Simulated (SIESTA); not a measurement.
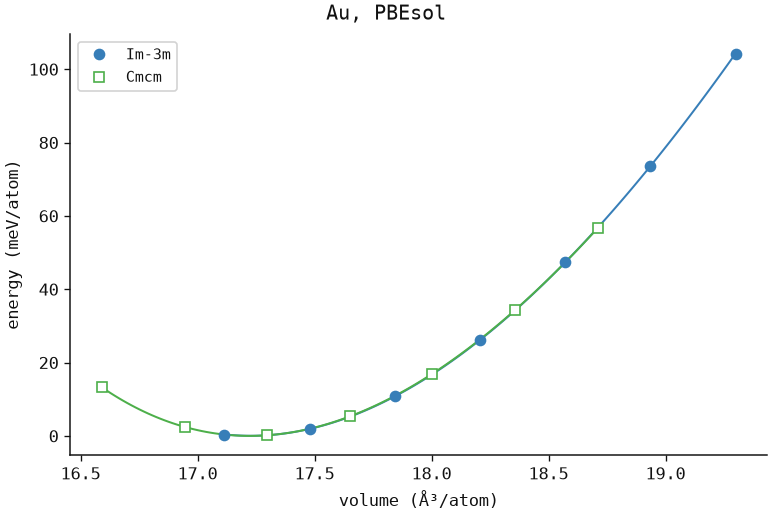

The plot gives the computed energy against volume, with one curve for each structure, for Au. Each energy curve has its own zero, so the curves don't rank the structures.

Calculation (SIESTA 5.4.2): DFT in numerical atomic orbitals with pseudopotentials, no spin polarisation; energies at scaled volumes of the given cell, shape and fractions fixed, counted from the fit's minimum, third-order Birch-Murnaghan fit. Level: PBEsol.

occupations Fermi–Dirac; smearing width 0.05 eV; potentials PseudoDojo 0.4 standard, converted to PSML, two zetas on semicore shells.

Settings that differ: Im-3m: k mesh 11×11×11; Cmcm: k mesh 11×11×6.

The numbers behind the figure:

Im-3m:
```
volume (Å³/atom)  energy (meV/atom)
           17.11                  0
           17.48                  2
           17.84                 11
           18.21                 26
           18.57                 47
           18.94                 74
           19.30                104
```

Cmcm:
```
volume (Å³/atom)  energy (meV/atom)
           16.59              13.22
           16.94               2.46
           17.30               0.14
           17.65               5.34
           18.00              16.98
           18.36              34.26
           18.71              56.64
```

Caveats: mulliken charges of long orbitals; short basis over semicore shells; spin-orbit coupling left out, heavy elements.

Of two timed runs behind this (PBEsol equation of state), the shorter needed 94 s of wall time and the longer 3.1 min, on one thread of Arm Neoverse V2. The hosts were shared with other jobs.
